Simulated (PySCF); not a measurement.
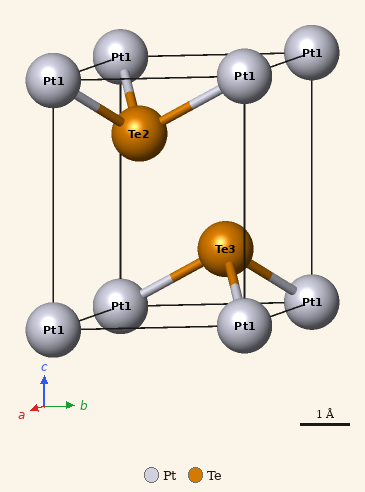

**Figure 1.** The structure (ball-and-stick view of the cell of the calculation, seen slightly off an axis; atoms are numbered from 1 in the order of the input). An atom can appear more than once, as a periodic image.

Density-of-states run, with input and output: PtTe₂ (part 1 of 2)

PtTe₂ (P-3m1, 3 atoms in the cell), computed with Kohn-Sham DFT of a periodic cell in Gaussian orbitals, PBEsol, DZVP-MOLOPT-SR/GTH-PBE, no spin polarisation (PySCF 2.14.0).

The structure derives from an entry of the Crystallography Open Database.

## The input
```python
import json
import numpy as np
from pyscf.pbc import gto, scf, dft, df

cell = gto.Cell()
cell.basis = {'Pt': 'DZVP-MOLOPT-SR-GTH-q18', 'Te': 'DZVP-MOLOPT-SR-GTH-q6'}
cell.pseudo = {'Pt': 'GTH-PBE-q18', 'Te': 'GTH-PBE-q6'}
cell.fromfile('Te2Pt.cif')
cell.ke_cutoff = 108  # hartree
cell.exp_to_discard = 0.02
cell.precision = 1e-08
cell.space_group_symmetry = True
cell.symmorphic = False
cell.max_memory = 5880  # MB
cell.verbose = 4
cell.build()

res = {}
kpts = cell.make_kpts([8, 8, 5], space_group_symmetry=True, time_reversal_symmetry=True)
cell.space_group_symmetry = False  # the mesh holds the operations; no search on the supercells of the integral code
mf = dft.KRKS(cell, kpts, xc='pbesol')
mf = mf.multigrid_numint()
mf = mf.smearing(sigma=0.00183747, method='fermi')  # hartree
mf.conv_tol = 1e-07
mf.max_cycle = 60

mf.kernel()
res.update(converged=bool(mf.converged), e_tot=mf.e_tot, nelec=cell.nelectron, nao=cell.nao, mesh=list(map(int, cell.mesh)), a=cell.lattice_vectors().tolist(), coords=cell.atom_coords().tolist(),
           mo_energy=[np.real(x).tolist() for x in mf.mo_energy], mo_occ=[np.real(x).tolist() for x in mf.mo_occ])
res.update(e_free=mf.e_free, e_zero=mf.e_zero)
res.update(kpts=kpts.kpts_scaled_ibz.tolist(), weights=kpts.weights_ibz.tolist())
res['parts'] = {k: float(np.real(v)) for k, v in mf.scf_summary.items() if np.isscalar(v)}
json.dump(res, open('results.json', 'w'))
if not mf.converged:
    raise SystemExit('SCF not converged')

print('levels (eV)')
for i, kp in enumerate(res['kpts'][:40]):
    print('k %7.4f %7.4f %7.4f  ' % tuple(kp), ' '.join('%.3f' % (x * 27.211386) for x in res['mo_energy'][i][:20]))

mf = mf.to_khf()  # unfold to the whole mesh
kpts = mf.kpts
# Mulliken populations
dm, s = np.asarray(mf.make_rdm1()), np.asarray(mf.get_ovlp())
sites = cell.aoslice_by_atom()[:, 2:]
tot = np.einsum('kij,kji->i', dm, s).real / len(kpts)
res['mulliken'] = [cell.atom_charge(i) - tot[a0:a1].sum() for i, (a0, a1) in enumerate(sites)]
print('Mulliken charges', np.round(res['mulliken'], 5))

# density of states, Gaussians of 0.15 eV
e = np.asarray(mf.mo_energy).real.reshape(1, -1) * 27.211386
ef = mf.get_fermi()
ef = np.max(ef) * 27.211386
x = np.arange(-15, 10.01, 0.1) + round(ef, 1)
dos = np.exp(-((x[:, None, None] - e) / 0.15) ** 2 / 2).sum(-1).T / (0.15 * np.sqrt(2 * np.pi) * len(kpts)) * 2
res.update(dos_e=x.tolist(), dos=dos.tolist())
for a, b in zip(x[::5], dos.T[::5]):
    print('%8.2f' % a, ' '.join('%9.4f' % y for y in b))

# density on a uniform mesh
grids = dft.gen_grid.UniformGrids(cell)
grids.mesh = [23, 23, 29]
grids.build()
ni = dft.numint.KNumInt()
rho = [ni.get_rho(cell, x, grids, kpts) for x in [dm]]
np.save('rho.npy', np.reshape(rho, (-1, *grids.mesh)))
res['done'] = True
json.dump(res, open('results.json', 'w'))
```

## File Te2Pt.cif
```
data_Te2Pt
_cell_length_a 4.01000000
_cell_length_b 4.01000000
_cell_length_c 5.20100000
_cell_angle_alpha 90.00000000
_cell_angle_beta 90.00000000
_cell_angle_gamma 120.00000000
_space_group_name_H-M_alt 'P1'
_space_group_name_Hall 'P 1'
_space_group_IT_number 1
loop_
_space_group_symop_operation_xyz
'x,y,z'
loop_
_atom_site_label
_atom_site_type_symbol
_atom_site_symmetry_multiplicity
_atom_site_Wyckoff_symbol
_atom_site_fract_x
_atom_site_fract_y
_atom_site_fract_z
_atom_site_occupancy
Pt1 Pt 1 a 0.0000000000 0.0000000000 0.0000000000 1
Te1 Te 1 a 0.6666666667 0.3333333333 0.7500000000 1
Te2 Te 1 a 0.3333333333 0.6666666667 0.2500000000 1
```

Hardware: 4 threads of AMD EPYC (Zen 3), 189 GiB of memory available, shared host.

Launch command:
```bash
OMP_NUM_THREADS=4 python -u run.py > log
```

## The program's output
```
Discarded 0 diffused primitive functions, 0 contracted functions
time reversal: False
k-points in IBZ                         weights
  0:  0.000000,  0.000000,  0.000000    1/320
  1:  0.000000,  0.000000,  0.600000    2/320
  2:  0.000000,  0.000000,  0.800000    2/320
  3:  0.500000,  0.500000, -0.000000    3/320
  4:  0.500000,  0.500000,  0.600000    6/320
  5:  0.500000,  0.500000,  0.800000    6/320
  6:  0.625000,  0.375000, -0.000000    6/320
  7:  0.625000,  0.375000,  0.200000    6/320
  8:  0.625000,  0.375000,  0.400000    6/320
  9:  0.625000,  0.375000,  0.600000    6/320
 10:  0.625000,  0.375000,  0.800000    6/320
 11:  0.750000,  0.250000, -0.000000    6/320
 12:  0.750000,  0.250000,  0.200000    6/320
 13:  0.750000,  0.250000,  0.400000    6/320
 14:  0.750000,  0.250000,  0.600000    6/320
 15:  0.750000,  0.250000,  0.800000    6/320
 16:  0.750000,  0.625000,  0.000000    6/320
 17:  0.750000,  0.625000,  0.600000    12/320
 18:  0.750000,  0.625000,  0.800000    12/320
 19:  0.750000,  0.750000, -0.000000    6/320
 20:  0.750000,  0.750000,  0.600000    12/320
 21:  0.750000,  0.750000,  0.800000    12/320
 22:  0.875000,  0.125000, -0.000000    6/320
 23:  0.875000,  0.125000,  0.200000    6/320
 24:  0.875000,  0.125000,  0.400000    6/320
 25:  0.875000,  0.125000,  0.600000    6/320
 26:  0.875000,  0.125000,  0.800000    6/320
 27:  0.875000,  0.625000, -0.000000    12/320
 28:  0.875000,  0.625000,  0.200000    12/320
 29:  0.875000,  0.625000,  0.400000    12/320
 30:  0.875000,  0.625000,  0.600000    12/320
 31:  0.875000,  0.625000,  0.800000    12/320
 32:  0.875000,  0.750000, -0.000000    12/320
 33:  0.875000,  0.750000,  0.200000    12/320
 34:  0.875000,  0.750000,  0.400000    12/320
 35:  0.875000,  0.750000,  0.600000    12/320
 36:  0.875000,  0.750000,  0.800000    12/320
 37:  0.875000,  0.875000, -0.000000    6/320
 38:  0.875000,  0.875000,  0.600000    12/320
 39:  0.875000,  0.875000,  0.800000    12/320

******** <class 'pyscf.pbc.scf.smearing.SmearingKsymAdaptedKRKS'> ********
method = SmearingKsymAdaptedKRKS
initial guess = minao
damping factor = 0
level_shift factor = 0
DIIS = <class 'pyscf.scf.diis.CDIIS'>
diis_start_cycle = 1
diis_space = 8
diis_damp = 0
SCF conv_tol = 1e-07
SCF conv_tol_grad = None
SCF max_cycles = 60
direct_scf = True
direct_scf_tol = 1e-13

******** PBC SCF flags ********
N kpts (BZ) = 320
N kpts (IBZ) = 40
Exchange divergence treatment (exxdiv) = ewald
    madelung (= occupied orbital energy shift) = 0.052774404976834235
    Total energy shift due to Ewald probe charge = -1/2 * Nelec*madelung = -0.791616074653
DF object = <pyscf.pbc.df.fft.FFTDF object>
XC functionals = pbesol
small_rho_cutoff = 0
Uniform grid, mesh = [37 37 47]
Set gradient conv threshold to 0.000316228
nelec by numeric integration = 30.000000000009393
init E= -133.870744501215
    sigma = 0.00183747  Optimized mu = 0.425758518791  entropy = 0.318411655106
nelec by numeric integration = 30.000000000036025
    Total E(T) = -136.222870828497  Free energy = -136.223455900361  E0 = -136.223163364429
cycle= 1 E= -136.222870828497  delta_E= -2.35  |g|= 4.05  |ddm|= 32.2
    sigma = 0.00183747  Optimized mu = 0.526884504791  entropy = 0.00824938248773
nelec by numeric integration = 29.999999999865054
    Total E(T) = -133.741789897229  Free energy = -133.741805055221  E0 = -133.741797476225
cycle= 2 E= -133.741789897229  delta_E= 2.48  |g|= 16.3  |ddm|=   28
    sigma = 0.00183747  Optimized mu = 0.429773951415  entropy = 0.231218200834
nelec by numeric integration = 29.99999999997713
    Total E(T) = -136.379705400307  Free energy = -136.380130256814  E0 = -136.37991782856
cycle= 3 E= -136.379705400307  delta_E= -2.64  |g|= 1.23  |ddm|= 24.7
    sigma = 0.00183747  Optimized mu = 0.434144655241  entropy = 0.2497078235
nelec by numeric integration = 29.999999999976097
    Total E(T) = -136.384332548332  Free energy = -136.384791378966  E0 = -136.384561963649
cycle= 4 E= -136.384332548332  delta_E= -0.00463  |g|= 1.03  |ddm|= 5.67
    sigma = 0.00183747  Optimized mu = 0.433135446405  entropy = 0.275833971244
nelec by numeric integration = 29.999999999979043
    Total E(T) = -136.395364324904  Free energy = -136.395871161551  E0 = -136.395617743227
cycle= 5 E= -136.395364324904  delta_E= -0.011  |g|= 0.0947  |ddm|= 2.97
    sigma = 0.00183747  Optimized mu = 0.432744412931  entropy = 0.273213395965
nelec by numeric integration = 29.999999999979437
    Total E(T) = -136.395469263079  Free energy = -136.395971284497  E0 = -136.395720273788
cycle= 6 E= -136.395469263079  delta_E= -0.000105  |g|= 0.00476  |ddm|= 0.237
    sigma = 0.00183747  Optimized mu = 0.432710561472  entropy = 0.273358879116
nelec by numeric integration = 29.999999999979412
    Total E(T) = -136.395469377625  Free energy = -136.395971666364  E0 = -136.395720521995
cycle= 7 E= -136.395469377625  delta_E= -1.15e-07  |g|= 0.000859  |ddm|= 0.0217
    sigma = 0.00183747  Optimized mu = 0.432714584524  entropy = 0.273318530022
nelec by numeric integration = 29.99999999997942
    Total E(T) = -136.39546945999  Free energy = -136.39597167459  E0 = -136.39572056729
cycle= 8 E= -136.39546945999  delta_E= -8.24e-08  |g|= 0.000106  |ddm|= 0.00305
    sigma = 0.00183747  Optimized mu = 0.432712133044  entropy = 0.273306999123
```

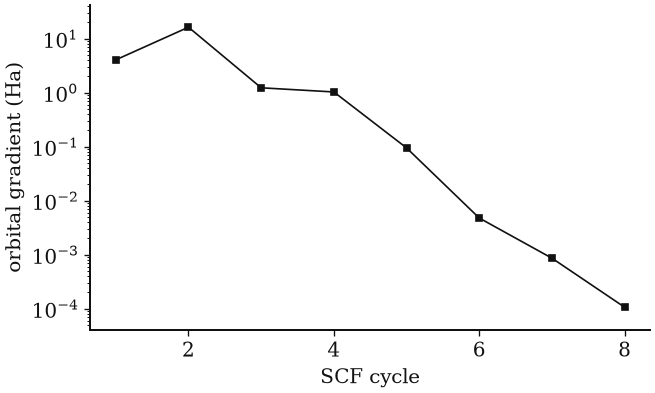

**Figure 2.** Convergence of the self-consistent field: orbital gradient against the SCF cycle. The residual comes down, with one marked jump up, by a factor of about 4, at step 2.

```
nelec by numeric integration = 29.99999999997941
    Total E(T) = -136.395469479526  Free energy = -136.395971672937  E0 = -136.395720576231
Extra cycle  E= -136.395469479526  delta_E= -1.95e-08  |g|= 0.000427  |ddm|= 0.00113
converged SCF energy = -136.395469479526
levels (eV)
k  0.0000  0.0000  0.0000   -87.222 -42.201 -42.201 -42.042 -2.695 0.926 4.682 5.512 5.512 7.672 7.672 8.993 11.053 11.053 12.861 12.861 13.137 15.214 16.299 18.063
k  0.0000  0.0000  0.6000   -87.222 -42.201 -42.201 -42.042 -2.117 -0.549 5.573 5.573 6.643 7.634 7.634 9.209 10.547 10.547 10.670 13.899 13.899 16.074 16.904 16.904
k  0.0000  0.0000  0.8000   -87.222 -42.201 -42.201 -42.042 -2.528 0.345 5.430 5.535 5.535 7.657 7.657 9.037 10.833 10.833 12.166 13.241 13.241 15.460 16.889 17.615
k  0.5000  0.5000 -0.0000   -87.223 -42.207 -42.203 -42.041 -0.635 -0.335 4.621 6.258 6.600 7.674 7.971 8.026 8.033 8.130 8.772 11.916 14.354 15.477 17.648 17.746
k  0.5000  0.5000  0.6000   -87.223 -42.207 -42.203 -42.041 -0.565 -0.181 4.126 5.778 6.035 6.997 7.949 8.071 8.326 8.795 10.631 12.484 13.214 15.562 17.297 19.194
k  0.5000  0.5000  0.8000   -87.223 -42.207 -42.203 -42.041 -0.609 -0.278 4.430 6.162 6.229 7.316 7.950 8.057 8.187 8.321 9.543 12.711 13.509 15.145 16.791 19.011
k  0.6250  0.3750 -0.0000   -87.223 -42.206 -42.202 -42.041 -1.274 0.126 5.112 6.160 6.281 6.863 7.513 8.027 8.797 8.799 9.429 12.295 14.190 15.471 18.002 18.012
k  0.6250  0.3750  0.2000   -87.223 -42.206 -42.202 -42.041 -1.090 -0.106 5.111 6.173 6.177 6.976 7.440 8.102 8.662 8.943 9.064 13.666 13.707 15.351 17.096 18.783
k  0.6250  0.3750  0.4000   -87.223 -42.206 -42.202 -42.041 -0.744 -0.416 4.748 5.645 6.052 7.289 7.536 8.200 8.453 9.331 10.328 12.639 13.330 15.940 17.386 18.932
k  0.6250  0.3750  0.6000   -87.222 -42.206 -42.202 -42.041 -0.933 -0.147 4.463 5.527 5.980 7.489 7.634 8.115 8.674 9.458 11.308 12.352 12.353 14.999 17.576 20.168
k  0.6250  0.3750  0.8000   -87.222 -42.206 -42.202 -42.041 -1.207 0.139 4.620 5.823 6.037 7.313 7.640 8.030 8.956 9.057 10.626 11.800 13.216 15.097 17.152 19.345
k  0.7500  0.2500 -0.0000   -87.223 -42.204 -42.202 -42.041 -2.011 0.534 5.379 5.881 5.946 6.816 7.448 8.163 9.343 9.724 10.662 13.112 13.746 15.682 18.178 18.594
k  0.7500  0.2500  0.2000   -87.223 -42.204 -42.202 -42.041 -1.837 0.172 5.274 5.950 6.283 7.097 7.342 8.356 9.340 9.697 9.704 13.740 13.877 16.206 17.853 18.200
k  0.7500  0.2500  0.4000   -87.222 -42.204 -42.202 -42.041 -1.439 -0.431 5.103 5.918 6.319 7.345 7.348 8.411 9.717 10.023 10.134 12.976 13.001 15.821 17.676 19.143
k  0.7500  0.2500  0.6000   -87.222 -42.204 -42.202 -42.041 -1.486 -0.343 5.020 5.835 6.138 7.259 7.442 8.280 10.306 10.390 10.982 12.223 12.312 14.794 17.780 19.940
k  0.7500  0.2500  0.8000   -87.222 -42.204 -42.202 -42.041 -1.870 0.286 4.970 5.816 6.395 6.696 7.499 8.199 9.819 10.117 11.734 11.909 12.786 15.074 17.671 19.736
k  0.7500  0.6250  0.0000   -87.222 -42.206 -42.204 -42.041 -0.446 -0.233 4.661 5.901 5.996 6.994 7.142 7.888 9.088 9.213 9.993 11.523 11.969 14.671 17.994 20.076
```
